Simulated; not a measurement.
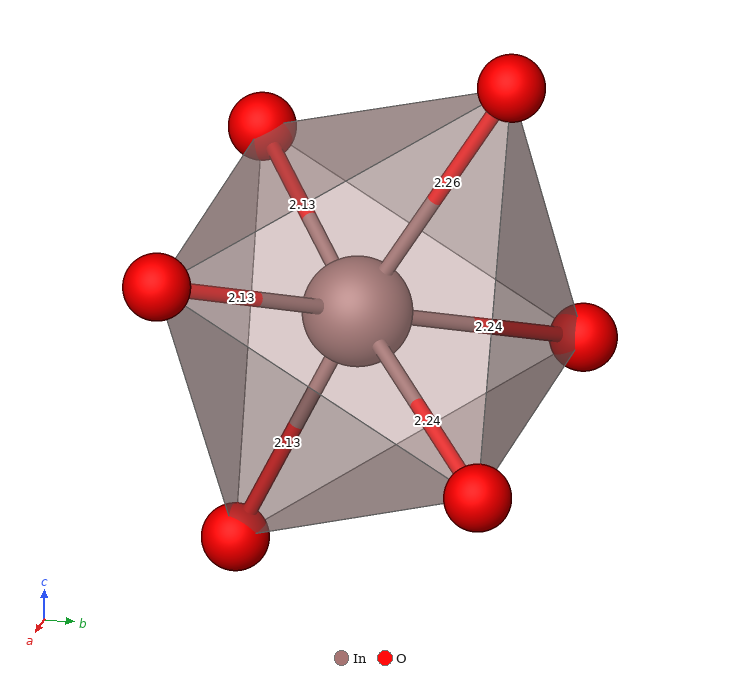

Coordination of In in InHO2 (Pmn2_1); bond lengths in Å. Shape measures S are computed against regular polyhedra or, for capped shapes, the nearer of the equal-edge and equal-bond forms. Source: the geometry relaxed with the program, DFT, r2SCAN, plane waves, PAW.

Name the coordination polyhedron and say how regular it is.

InO6: a slightly distorted octahedron (coordination number 6, S = 0.35; next best trigonal prism, S = 15.9).

Time and hardware: the r2SCAN relaxation behind this needed 72 s of wall time on 2 threads of AMD EPYC 7R13 (Zen 3). Shared host; development build.
